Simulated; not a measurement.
AlAs: single-point calculation

The run: single-point calculation of AlAs (slab, 12 atoms in the cell). Method and program: DFT PBE, scalar-relativistic, plane waves, PAW, no spin polarisation.

The structure derives from an entry of the Crystallography Open Database. It belongs to a series of runs on one base structure; here: (1 1 0) slab cut from the bulk. Figures and captions count atoms from 1; the log counts them from 0 in places.

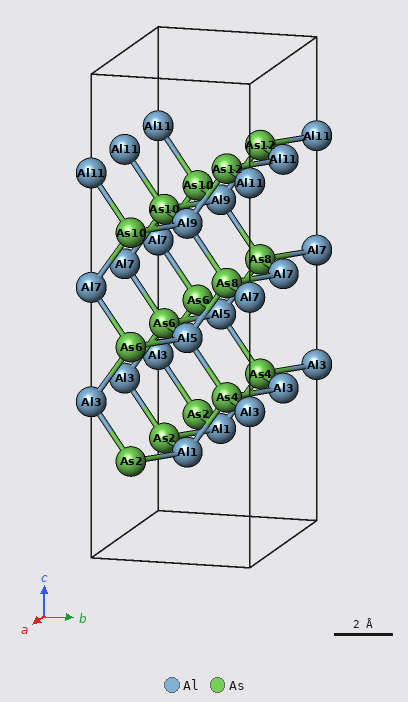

The input geometry (ball-and-stick view of the 2 × 1 repeat of the cell, with the vacuum cut short, seen slightly off an axis; atoms are numbered from 1 in the order of the input). An atom can appear more than once, as a periodic image.

## The input
```yaml
crystal:
  lattice:
    - [4.0500342343, 0.0, 0.0]
    - [0.0, 5.7276133423, 0.0]
    - [0.0, 0.0, 25.1250855858]
  atoms:
    - { symbol: Al, position: [0.5, 0.5, 0.2985064459] }
    - { symbol: As, position: [0.0, 0.25, 0.2985064459] }
    - { symbol: Al, position: [0.0, 0.0, 0.3791038675] }
    - { symbol: As, position: [0.5, 0.75, 0.3791038675] }
    - { symbol: Al, position: [0.5, 0.5, 0.4597012892] }
    - { symbol: As, position: [0.0, 0.25, 0.4597012892] }
    - { symbol: Al, position: [0.0, 0.0, 0.5402987108] }
    - { symbol: As, position: [0.5, 0.75, 0.5402987108] }
    - { symbol: Al, position: [0.5, 0.5, 0.6208961325] }
    - { symbol: As, position: [0.0, 0.25, 0.6208961325] }
    - { symbol: Al, position: [0.0, 0.0, 0.7014935541] }
    - { symbol: As, position: [0.5, 0.75, 0.7014935541] }
basis:
  ecutwfc: 420
kpoints:
  mp_grid: { grid: [7, 5, 1] }
hamiltonian:
  xc: pbe
scf:
  occupations: { method: gaussian, width: 0.05 }
output:
  forces: true
  stress: true
  eigenvalues: true
efield:
  axis: 3
  dipole_correction: true
  ramp_width: 0.04
```

Hardware: 1 thread of Intel Xeon @ 2.50GHz (Skylake/Cascade Lake), 189 GiB of memory available, shared host.

Launch command:
```bash
dft run input.yaml --threads 1 --pin off --max-ram 2560MiB --backend cpu --events-out ev --progress --plain --runs-dir out
```

## What the program printed
```
Engine: dft, x86_64-unknown-linux-gnu
Pseudopotentials: kind: paw
Pseudopotential: Al, paw, valence charge 3, recommended cutoff 420 eV (normal), Al.paw
Pseudopotential: As, paw, valence charge 15, recommended cutoff 420 eV (normal), As.paw
Functional definition: PBE
  parameter kappa = 0.804
  parameter beta = 0.06672455060314922
  exchange = pbe_x(kappa = kappa, mu = beta*pi^2/3)
  correlation = pbe_c(beta = beta)
Crystal: 12 atoms, lattice volume = 582.827 Å³
Basis set: ecut = 420 eV, 11433 PW (Γ), exchange–correlation on 60×80×360 points (8 copies of the dense FFT grid, shifted against one another)
Bands: 66, of which v1, the nominal top of the filled ones, is band 54 counted from 1 (53 counted from 0)
Symmetry: 2 space group operations
k-points: 12 of 35 (time reversal used)
Non-local potential: Al, projectors of the file, l = 0: 2, l = 1: 2, l = 2: 1
Non-local potential: As, projectors of the file, l = 0: 2, l = 1: 2, l = 2: 3, l = 3: 1
PAW form: soft (Blöchl's): semilocal exchange-correlation on the pseudo side does not see the compensation charge
PAW one-centre angular grid: Al, 110 points (default); XC on 64 Gauss nodes
PAW one-centre angular grid: As, 590 points (default); XC on 64 Gauss nodes
Initial density: superposition of atomic densities (neutral atoms: chi_scale 0, normalization atom), corrected by the library's trained network
Initial wavefunctions: pseudopotential atomic-orbital guess
Functional: x = pbe(κ = 0.804, μ = 0.2195149727645171), c = pbe(β = 0.06672455060314922)
SCF iter   1: F=—  HF=-32364.209586 eV  |F-HF|=—  |Δ(HF+E_count)|=         —  Δρ=1.75e-3  dr2=4.30e-2  ethr=1.77e-3  p=0.000 e·Å  D=6.14e-14 V/Å  ΔV_dip=-0.00 eV  dr2_dipole=1.28e-8  V_vac-E_F(+/−)=4.54/4.54 eV  ⟨swp⟩=7.0  Hψ=3242  notcnv=0  defer=5
efield: sawtooth ramp at fractional position 0.9800 (placed from the atoms, in the widest stretch of the axis that holds none; the zero of the levels goes with the place), width 0.0400; the density the first Hamiltonian is built on has a dipole p = 0.000 e·Å; the dipole correction subtracts the counter field D = 6.14e-14 V/Å, which shifts the + side's vacuum level by -0.00 eV against the − side's; the planar-averaged density in the ramp window peaks in size at 1.7e-5 e/Å³
preconditioner: auto → Resta (q_TF=auto, 2.060 Å⁻¹)  ε∞=2.9  [insulator: Δε(μ)=0.731 eV  Ē_g=7.690 eV  σ=0.050 eV  W_gap=1.00  n_scr=92 (ndim 8)  ℏωp=10.7 eV  f_vac=0.465  D(μ)=0.00/eV (n_scr^D=0)  ε∞_Penn≈2.9  vacuum switching on, ρ_ref=4.3e-3 e/Å³]
SCF iter   2: F=—  HF=-32364.204080 eV  |F-HF|=—  |Δ(HF+E_count)|=   5.51e-3  Δρ=8.64e-4  dr2=7.98e-3  ethr=3.98e-5  p=-0.000 e·Å  D=-1.63e-5 V/Å  ΔV_dip=0.00 eV  dr2_dipole=9.17e-8  V_vac-E_F(+/−)=4.50/4.50 eV  ⟨swp⟩=2.0  Hψ=1184  notcnv=0  defer=46
SCF iter   3: F=—  HF=-32364.204892 eV  |F-HF|=—  |Δ(HF+E_count)|=   8.12e-4  Δρ=3.45e-4  dr2=2.11e-3  ethr=7.39e-6  p=0.000 e·Å  D=5.56e-5 V/Å  ΔV_dip=-0.00 eV  dr2_dipole=1.23e-6  V_vac-E_F(+/−)=4.47/4.47 eV  ⟨swp⟩=2.0  Hψ=1129  notcnv=0  defer=46
SCF iter   4: F=—  HF=-32364.204916 eV  |F-HF|=—  |Δ(HF+E_count)|=   2.42e-5  Δρ=1.37e-4  dr2=4.78e-4  ethr=1.95e-6  p=-0.000 e·Å  D=-1.14e-4 V/Å  ΔV_dip=0.00 eV  dr2_dipole=4.91e-6  V_vac-E_F(+/−)=4.47/4.47 eV  ⟨swp⟩=2.0  Hψ=1129  notcnv=0  defer=46
SCF iter   5: F=—  HF=-32364.204968 eV  |F-HF|=—  |Δ(HF+E_count)|=   5.14e-5  Δρ=5.37e-5  dr2=7.92e-5  ethr=4.42e-7  p=0.001 e·Å  D=2.10e-4 V/Å  ΔV_dip=-0.01 eV  dr2_dipole=1.66e-5  V_vac-E_F(+/−)=4.46/4.46 eV  ⟨swp⟩=2.0  Hψ=891  notcnv=0  defer=46
SCF iter   6: F=—  HF=-32364.205187 eV  |F-HF|=—  |Δ(HF+E_count)|=   2.19e-4  Δρ=2.87e-5  dr2=4.76e-5  ethr=7.34e-8  p=-0.001 e·Å  D=-3.06e-4 V/Å  ΔV_dip=0.01 eV  dr2_dipole=3.52e-5  V_vac-E_F(+/−)=4.47/4.46 eV  ⟨swp⟩=2.0  Hψ=883  notcnv=0  defer=53
SCF iter   7: F=—  HF=-32364.205185 eV  |F-HF|=—  |Δ(HF+E_count)|=   1.14e-6  Δρ=1.68e-5  dr2=3.08e-6  ethr=4.41e-8  p=0.000 e·Å  D=3.93e-5 V/Å  ΔV_dip=-0.00 eV  dr2_dipole=5.61e-7  V_vac-E_F(+/−)=4.46/4.46 eV  ⟨swp⟩=2.0  Hψ=819  notcnv=0  defer=57
SCF iter   8: F=—  HF=-32364.205189 eV  |F-HF|=—  |Δ(HF+E_count)|=   3.37e-6  Δρ=6.45e-6  dr2=3.74e-7  ethr=2.85e-9  p=0.000 e·Å  D=7.82e-6 V/Å  ΔV_dip=-0.00 eV  dr2_dipole=2.36e-8  V_vac-E_F(+/−)=4.46/4.46 eV  ⟨swp⟩=2.0  Hψ=998  notcnv=0  defer=64
SCF iter   9: F=-32364.205189 eV  HF=-32364.205189 eV  |F-HF|=2.16e-8  |Δ(HF+E_count)|=   6.56e-7  Δρ=1.38e-6  dr2=1.82e-8  ethr=9.26e-11  p=0.000 e·Å  D=1.14e-6 V/Å  ΔV_dip=-0.00 eV  dr2_dipole=4.17e-10  V_vac-E_F(+/−)=4.46/4.46 eV  ⟨swp⟩=14.4  Hψ=3634  notcnv=0
SCF 1 converged in 9 iterations: F = -32364.205189 eV  dr2 = 1.82e-8
  greatest PAW one-centre occupation: 0.999 electrons in one spin orbital (limit 2), on the As atom at site 1 (counted from 0), in its partial waves of l = 2
```

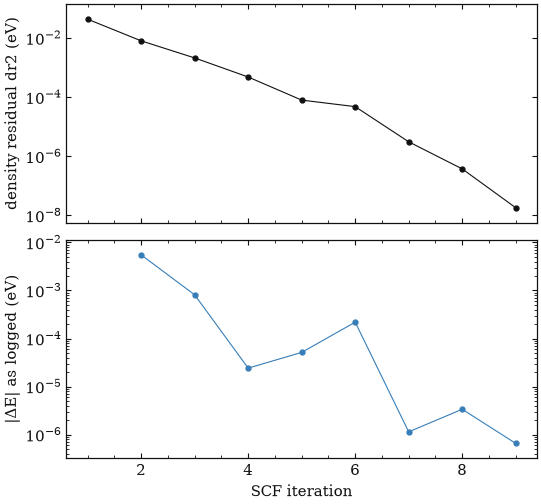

Convergence of the self-consistent field: density residual dr2 and size of the energy change against the SCF iteration. The residual falls at every step.

```
SCF converged after 9 iterations
Free energy (F): -32364.205189 eV
Harris-Foulkes:  -32364.205189 eV  (|F-HF|=2.16e-8)
Internal energy: -32364.205189 eV  (E = F + TS)
E sigma→0 (E₀):  -32364.205189 eV
Fermi energy:    0.810045 eV
Dipole field:    D = -0.000015 V/Å  (p = -0.000048 e·Å, saw-weighted, corrected)
Work function:   Φ+ = 4.4605 eV   Φ− = 4.4601 eV
Levels:          The Fermi level and band energies are counted from a zero that moves with the ramp; work functions are not
--- Per-component energies (eV) ---
  E_band       = -2226.558529
  E_kinetic    = 747.088881
  E_local      = -64636.276332  (includes V_loc(G=0)·N_el)
  E_nonlocal   = -3960.460382
  E_hartree    = 32448.383556
  E_xc         = -707.456664
  E_vxc        = -640.895229  (∫ρ·V_xc dr)
  E_paw        = -13816.831974  (= ΣΔE_a)
  E_vpaw       = 1367.235932  (= ΣTr[D̂ρ^β])
  E_aug_tail   = 0.000039  (compensation charges beyond the density's cutoff)
  E_efield     = 0.000000  (sawtooth field / dipole correction)
  E_vefield    = 0.000000  (∫n·V_field dr)
  E_ewald      = 17561.347688
  E_smearing   = -0.000000  (= −TS)
  E_closure    = -0.000000  (closes the sum)
  Σ components = -32364.205189   (vs F -32364.205189, Δ=0.00e0)
--- Forces (eV/Å), atoms counted from 1 ---
  atom   1  Al     0.00000000    -1.13301746     1.37263726
  atom   2  As     0.00000000     0.38442298    -1.17769401
  atom   3  Al     0.00000000     0.32500015     0.10489034
  atom   4  As     0.00000000     0.53808965    -0.50926860
  atom   5  Al     0.00000000    -0.17420770     0.12450257
  atom   6  As     0.00000000     0.05968413     0.15647560
  atom   7  Al     0.00000000    -0.17420896    -0.12451179
  atom   8  As     0.00000000     0.05968306    -0.15646315
  atom   9  Al     0.00000000     0.32500229    -0.10489878
  atom  10  As     0.00000000     0.53808858     0.50927754
  atom  11  Al     0.00000000    -1.13301356    -1.37263796
  atom  12  As     0.00000000     0.38442661     1.17769927
  max |Σ_I F_I| component: 5.02e-5 eV/Å
--- Stress (GPa, compression-positive) ---
       -0.750732      -0.000000      -0.000000
       -0.000000      -0.783467       0.000006
       -0.000000       0.000006      -0.023656
  P = ⅓ Tr σ = -0.5193 GPa (-5.193 kbar)
--- Band table (eV; the first three rows and the last of 12) ---
  k-point 0: bands = ["-34.1568", "-34.1568", "-34.1497", "-34.1497", "-34.1435", "-34.1435", "-34.1308", "-34.1308", "-34.1253", "-34.1253", "-34.0253", "-34.0246", "-34.0198", "-34.0192", "-34.0178", "-34.0174", "-34.0093", "-34.0092", "-34.0086", "-34.0083", "-33.6524", "-33.6523", "-33.6486", "-33.6485", "-33.5794", "-33.5793", "-33.5621", "-33.5621", "-33.5454", "-33.5453", "-11.1690", "-10.7361", "-10.1061", "-9.5731", "-9.2732", "-9.2414", "-4.8370", "-4.5365", "-4.1312", "-3.2579", "-2.6141", "-2.5878", "-1.8365", "-1.8173", "-1.5911", "-1.2860", "-1.1866", "-0.6072", "-0.5827", "-0.0466", "0.2848", "0.3300", "0.3307", "0.3690", "1.1554", "1.8080", "2.2946", "2.8418", "3.3119", "3.4585", "3.5239", "4.0328", "4.0977", "4.5462", "4.7409", "4.8106"]
  k-point 1: bands = ["-34.1568", "-34.1568", "-34.1497", "-34.1497", "-34.1435", "-34.1435", "-34.1308", "-34.1308", "-34.1253", "-34.1253", "-34.0253", "-34.0247", "-34.0197", "-34.0193", "-34.0178", "-34.0175", "-34.0093", "-34.0092", "-34.0086", "-34.0084", "-33.6524", "-33.6523", "-33.6486", "-33.6485", "-33.5794", "-33.5793", "-33.5621", "-33.5621", "-33.5454", "-33.5453", "-11.0498", "-10.6403", "-10.0724", "-9.7283", "-9.3855", "-9.3699", "-4.5925", "-4.5272", "-4.3246", "-3.6889", "-2.5180", "-2.1715", "-2.0191", "-1.5119", "-1.4629", "-1.0822", "-0.9691", "-0.8359", "-0.5564", "-0.1048", "0.1134", "0.1264", "0.1951", "0.4610", "1.6048", "1.6709", "2.4955", "3.0196", "3.2533", "3.2809", "3.4726", "3.7287", "3.8587", "4.6877", "4.9886", "5.1336"]
  k-point 2: bands = ["-34.1568", "-34.1568", "-34.1497", "-34.1497", "-34.1435", "-34.1435", "-34.1308", "-34.1308", "-34.1253", "-34.1253", "-34.0251", "-34.0249", "-34.0196", "-34.0194", "-34.0177", "-34.0176", "-34.0092", "-34.0092", "-34.0085", "-34.0084", "-33.6524", "-33.6523", "-33.6486", "-33.6485", "-33.5794", "-33.5793", "-33.5621", "-33.5621", "-33.5454", "-33.5453", "-10.7124", "-10.4056", "-10.1731", "-10.0937", "-9.5607", "-9.5141", "-4.7171", "-4.6034", "-3.9101", "-3.7263", "-3.1584", "-2.3898", "-1.3101", "-1.1446", "-1.0957", "-0.8048", "-0.7217", "-0.5517", "-0.5349", "-0.5047", "-0.1660", "-0.1271", "0.2756", "0.3390", "1.5093", "1.5104", "2.8597", "3.0091", "3.1509", "3.4599", "3.4850", "3.7618", "4.2546", "4.5176", "4.9683", "5.0614"]
  k-point 11: bands = ["-34.1564", "-34.1563", "-34.1497", "-34.1496", "-34.1438", "-34.1438", "-34.1311", "-34.1311", "-34.1246", "-34.1246", "-34.0245", "-34.0245", "-34.0198", "-34.0198", "-34.0174", "-34.0174", "-34.0095", "-34.0095", "-34.0080", "-34.0079", "-33.6516", "-33.6515", "-33.6489", "-33.6489", "-33.5793", "-33.5793", "-33.5624", "-33.5624", "-33.5449", "-33.5449", "-10.0135", "-9.8935", "-9.6937", "-9.6423", "-8.9870", "-8.9731", "-4.8707", "-4.6857", "-4.6226", "-4.5559", "-4.3106", "-4.2928", "-2.6254", "-2.5142", "-2.1404", "-1.9769", "-1.6240", "-1.4486", "-1.2201", "-1.0180", "-0.9399", "-0.6301", "0.2740", "0.3907", "1.3679", "1.4564", "3.3526", "3.4076", "3.8156", "4.0698", "4.2674", "4.4806", "4.8764", "4.9899", "5.2332", "5.3553"]
```

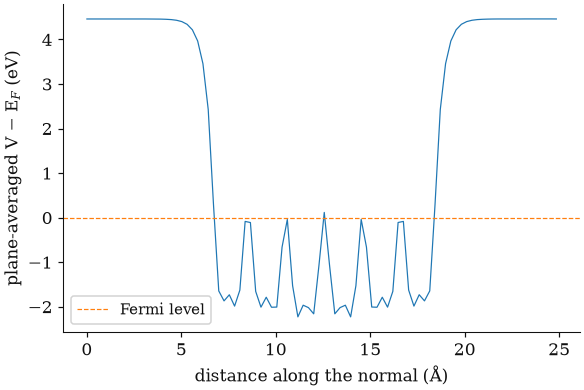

Plane average of the electrostatic potential energy of an electron across the cell, from the Fermi level. The vacuum level lies 4.46 eV above the Fermi level.

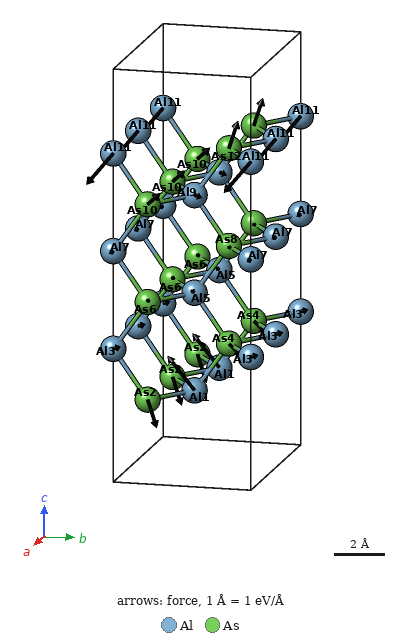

Forces on the atoms as black arrows (ball-and-stick view of the 2 × 1 repeat of the cell, with the vacuum cut short, seen slightly off an axis; atoms are numbered from 1 in the order of the input). The largest act on Al1, Al11 (1.78 eV/Å); As2, As12 (1.24 eV/Å); As4, As10 (0.74 eV/Å). The geometry is not a stationary point of this energy.

## Results in brief

| quantity | value |
| --- | --- |
| outcome | converged |
| electrons treated | 108 |
| free energy | −32364.2052 eV |
| vacuum level above the Fermi level, top face | 4.46 eV |
| vacuum level above the Fermi level, bottom face | 4.46 eV |
| Fermi energy | 0.810 eV |
| gap on the k-point mesh | 0.69 eV |
| vacuum level above the Fermi level (upper face) | 4.46 eV |
| largest force (length of the vector) | 1.780 eV/Å |
| wall time | 99 s |
| peak memory | 0.81 GiB |
